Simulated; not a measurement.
# From AlGaAs₂ to AlGaP₂

System: AlGaAs₂ (R3m, 4 atoms in the cell).
Method of the first run: DFT PBEsol, scalar-relativistic, plane waves, PAW, no spin polarisation.
System of the second run: AlGaP₂ (R3m, 4 atoms in the cell).

On the first run: The structure derives from a Materials Project entry. On the second run: The structure was made by swapping elements on the sites of another compound; it need not be a known phase. It belongs to a series of runs on one base structure; here: band edges sought over the zone. Text and figures count atoms from 1; the logs count them from 0 in places.

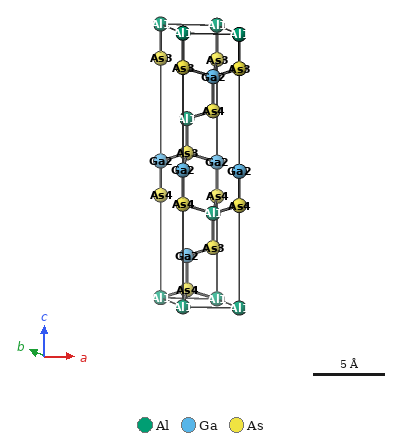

The structure as given in the input (ball-and-stick view of the cell 3 times as large as that of the calculation, set on its symmetry axes, seen slightly off an axis; atoms are numbered from 1 in the order of the input). Near neighbours in the crystal (not all of them lie inside the picture): Al has 4 As at 2.45 to 2.46 Å; Ga has 4 As at 2.45 to 2.46 Å; As has 1 Al at 2.46 Å and 3 Ga at 2.46 Å; As has 3 Al at 2.45 Å and 1 Ga at 2.45 Å.

## Input, the first run
```yaml
crystal:
  lattice:
    - [2.004269419, 1.1571654886, 6.5443087535]
    - [-2.004269419, 1.1571654886, 6.5443087535]
    - [0.0, -2.3143309772, 6.5443087535]
  atoms:
    - { symbol: Al, position: [0.9997717125, 0.9997717125, 0.9997717125] }
    - { symbol: Ga, position: [0.5001340216, 0.5001340216, 0.5001340216] }
    - { symbol: As, position: [0.1250009007, 0.1250009007, 0.1250009007] }
    - { symbol: As, position: [0.6250943652, 0.6250943652, 0.6250943652] }
basis:
  ecutwfc: 420
kpoints:
  mp_grid: { grid: [12, 12, 12] }
  band_path: { path: [VBM, CBM], npoints: 2 }
hamiltonian:
  xc: pbesol
scf:
  occupations: { method: gaussian, width: 0.02 }
output:
  forces: true
  stress: true
  eigenvalues: true
checkpoint:
  read: start.run
  write: ck
  compress: false
  write_wavefunctions: false
  write_every: 100000
```

Launched with:
```bash
dft run input.yaml --threads 1 --pin off --max-ram 2560MiB --backend cpu --events-out ev --progress --plain --runs-dir out
```

Hardware: 1 thread of Intel Xeon (Sapphire Rapids), 32 GiB of memory available, shared host.

## Output, shortened to warnings, some set-up lines, iterations and results (the first run)
```
Basis set: ecut = 420 eV, 1779 PW (Γ), FFT grids on a1−a3, a2−a3, a3, exchange–correlation on 54×54×96 points (8 copies of the dense FFT grid, shifted against one another)
Symmetry: 6 space group operations
k-points: 189 of 1728 (time reversal used)
Initial density: read from a saved state, or passed on in memory by an earlier SCF of this step, an earlier step, the calling program or the single point that the run made first
[...]
SCF iter   1: F=—  HF=-13895.290492 eV  |F-HF|=—  |Δ(HF+E_count)|=         —  Δρ=1.08e-6  dr2=1.06e-9  ethr=1.99e-7  ⟨swp⟩=2.6  Hψ=34968  notcnv=0
SCF iter   2: F=-13895.290492 eV  HF=-13895.290492 eV  |F-HF|=5.80e-10  |Δ(HF+E_count)|=   1.11e-7  Δρ=6.96e-7  dr2=4.69e-10  ethr=2.31e-12  ⟨swp⟩=6.2  Hψ=21645  notcnv=0
SCF 1 converged in 2 iterations: F = -13895.290492 eV  dr2 = 4.69e-10
NSCF: frozen V_eff on 32 k-points
NSCF: frozen V_eff on 32 k-points
NSCF: frozen V_eff on 32 k-points
NSCF: frozen V_eff on 32 k-points
NSCF: frozen V_eff on 8 k-points
NSCF: frozen V_eff on 3 k-points
NSCF: frozen V_eff on 10 k-points
NSCF: frozen V_eff on 11 k-points
NSCF: frozen V_eff on 3 k-points
NSCF: frozen V_eff on 5 k-points
NSCF: frozen V_eff on 3 k-points
NSCF: frozen V_eff on 3 k-points
SCF converged after 2 iterations
Free energy (F): -13895.290492 eV
Harris-Foulkes:  -13895.290492 eV  (|F-HF|=5.80e-10)
Internal energy: -13895.290492 eV  (E = F + TS)
E sigma→0 (E₀):  -13895.290492 eV
Fermi energy:    7.501221 eV
--- Per-component energies (eV) ---
  E_band       = -594.648758
  E_kinetic    = 345.808108
  E_local      = -6401.903478  (includes V_loc(G=0)·N_el)
  E_nonlocal   = -899.785425
  E_hartree    = 3280.519729
  E_xc         = -265.071843
  E_vxc        = -245.569144  (∫ρ·V_xc dr)
  E_paw        = -5991.162204  (= ΣΔE_a)
  E_vpaw       = 45.761858  (= ΣTr[D̂ρ^β])
  E_aug_tail   = -0.000129  (compensation charges beyond the density's cutoff)
  E_ewald      = -3966.510223
  E_core_change = 2.814974  (= ΣΔE_core)
  E_smearing   = -0.000000  (= −TS)
  E_closure    = 0.000000  (closes the sum)
  Σ components = -13895.290492   (vs F -13895.290492, Δ=0.00e0)
--- Forces (eV/Å), atoms counted from 1 ---
  atom   1  Al     0.00000000    -0.00000000    -0.00379050
  atom   2  Ga     0.00000000    -0.00000000     0.00305481
  atom   3  As    -0.00000000     0.00000000    -0.00227783
  atom   4  As    -0.00000000    -0.00000000     0.00301432
  max |Σ_I F_I| component: 7.96e-7 eV/Å
--- Stress (GPa, compression-positive) ---
       -0.020560       0.000000       0.000000
        0.000000      -0.020560      -0.000000
        0.000000      -0.000000      -0.007813
  P = ⅓ Tr σ = -0.0163 GPa (-0.163 kbar)
```

For the second run the input was changed thus:
```diff
-    - [2.004269419, 1.1571654886, 6.5443087535]
-    - [-2.004269419, 1.1571654886, 6.5443087535]
-    - [0.0, -2.3143309772, 6.5443087535]
+    - [1.9288343702, 1.1136130428, 6.2999000287]
+    - [-1.9288343702, 1.1136130428, 6.2999000287]
+    - [0.0, -2.2272260857, 6.2999000287]
-    - { symbol: Al, position: [0.9997717125, 0.9997717125, 0.9997717125] }
-    - { symbol: Ga, position: [0.5001340216, 0.5001340216, 0.5001340216] }
-    - { symbol: As, position: [0.1250009007, 0.1250009007, 0.1250009007] }
-    - { symbol: As, position: [0.6250943652, 0.6250943652, 0.6250943652] }
+    - { symbol: Al, position: [0.9998695865, 0.9998695865, 0.9998695865] }
+    - { symbol: Ga, position: [0.5000651779, 0.5000651779, 0.5000651779] }
+    - { symbol: P, position: [0.125101655, 0.125101655, 0.125101655] }
+    - { symbol: P, position: [0.6249645805, 0.6249645805, 0.6249645805] }
```

What does this change do to the results?

The total energies belong to different systems, so their difference says nothing on which is more stable or more accurate. The gap on the mesh goes from 0.82 to 1.45 eV. The volume per atom goes from 22.77 to 20.30 Å³. The plane waves at Γ go from 1779 to 1617.

## Output, shortened to warnings, some set-up lines, iterations and results (the second run)
```
Basis set: ecut = 420 eV, 1617 PW (Γ), FFT grids on a1−a3, a2−a3, a3, exchange–correlation on 54×54×90 points (8 copies of the dense FFT grid, shifted against one another)
Symmetry: 6 space group operations
k-points: 189 of 1728 (time reversal used)
Initial density: read from a saved state, or passed on in memory by an earlier SCF of this step, an earlier step, the calling program or the single point that the run made first
[...]
SCF iter   1: F=—  HF=-5749.780251 eV  |F-HF|=—  |Δ(HF+E_count)|=         —  Δρ=1.38e-6  dr2=1.00e-9  ethr=4.57e-7  ⟨swp⟩=3.1  Hψ=29091  notcnv=0
SCF iter   2: F=—  HF=-5749.780251 eV  |F-HF|=—  |Δ(HF+E_count)|=   2.55e-7  Δρ=1.30e-6  dr2=1.18e-9  ethr=3.86e-12  ⟨swp⟩=8.6  Hψ=18139  notcnv=0
SCF iter   3: F=-5749.780251 eV  HF=-5749.780251 eV  |F-HF|=3.09e-10  |Δ(HF+E_count)|=  7.31e-10  Δρ=5.37e-7  dr2=1.99e-10  ethr=3.86e-12  ⟨swp⟩=1.8  Hψ=9665  notcnv=0
SCF 1 converged in 3 iterations: F = -5749.780251 eV  dr2 = 1.99e-10
NSCF: frozen V_eff on 32 k-points
NSCF: frozen V_eff on 32 k-points
NSCF: frozen V_eff on 32 k-points
NSCF: frozen V_eff on 32 k-points
NSCF: frozen V_eff on 32 k-points
NSCF: frozen V_eff on 2 k-points
NSCF: frozen V_eff on 8 k-points
NSCF: frozen V_eff on 25 k-points
NSCF: frozen V_eff on 20 k-points
NSCF: frozen V_eff on 9 k-points
NSCF: frozen V_eff on 12 k-points
NSCF: frozen V_eff on 10 k-points
NSCF: frozen V_eff on 4 k-points
NSCF: frozen V_eff on 4 k-points
NSCF: frozen V_eff on 10 k-points
NSCF: frozen V_eff on 10 k-points
NSCF: frozen V_eff on 4 k-points
NSCF: frozen V_eff on 3 k-points
SCF converged after 3 iterations
Free energy (F): -5749.780251 eV
Harris-Foulkes:  -5749.780251 eV  (|F-HF|=3.09e-10)
Internal energy: -5749.780251 eV  (E = F + TS)
E sigma→0 (E₀):  -5749.780251 eV
Fermi energy:    6.721375 eV
--- Per-component energies (eV) ---
  E_band       = -64.140166
  E_kinetic    = 279.741148
  E_local      = -2652.995139  (includes V_loc(G=0)·N_el)
  E_nonlocal   = 505.139270
  E_hartree    = 1221.770308
  E_xc         = -230.157419
  E_vxc        = -208.953806  (∫ρ·V_xc dr)
  E_paw        = -3512.910258  (= ΣΔE_a)
  E_vpaw       = -430.611695  (= ΣTr[D̂ρ^β])
  E_aug_tail   = -0.000106  (compensation charges beyond the density's cutoff)
  E_ewald      = -1361.342363
  E_core_change = 0.974309  (= ΣΔE_core)
  E_smearing   = -0.000000  (= −TS)
  E_closure    = -0.000000  (closes the sum)
  Σ components = -5749.780251   (vs F -5749.780251, Δ=0.00e0)
--- Forces (eV/Å), atoms counted from 1 ---
  atom   1  Al     0.00000000    -0.00000000     0.00107892
  atom   2  Ga     0.00000000     0.00000000    -0.00115432
  atom   3  P     -0.00000000    -0.00000000     0.00071886
  atom   4  P     -0.00000000     0.00000000    -0.00064659
  max |Σ_I F_I| component: 3.13e-6 eV/Å
--- Stress (GPa, compression-positive) ---
        0.004783       0.000000       0.000000
        0.000000       0.004783       0.000000
        0.000000       0.000000       0.002484
  P = ⅓ Tr σ = 0.0040 GPa (0.040 kbar)
```

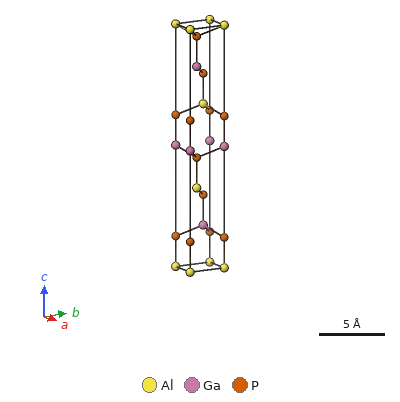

The input structure of the second run (ball-and-stick view of the cell 3 times as large as that of the calculation, set on its symmetry axes, seen slightly off an axis).

## The two runs side by side

| quantity | the first run | the second run |
| --- | --- | --- |
| outcome | converged | converged |
| free energy per atom (eV) | −3473.8226 | −1437.4451 |
| gap on the mesh (eV) | 0.82 | 1.45 |
| pressure (GPa) | −0.02 | 0.00 |
| volume per atom (Å³) | 22.77 | 20.30 |
| largest force (eV/Å) | 0.004 | 0.001 |
| irreducible k-points | 189 | 189 |
| plane waves at Γ | 1779 | 1617 |
| wall time (shared host) | 33 s | 33 s |
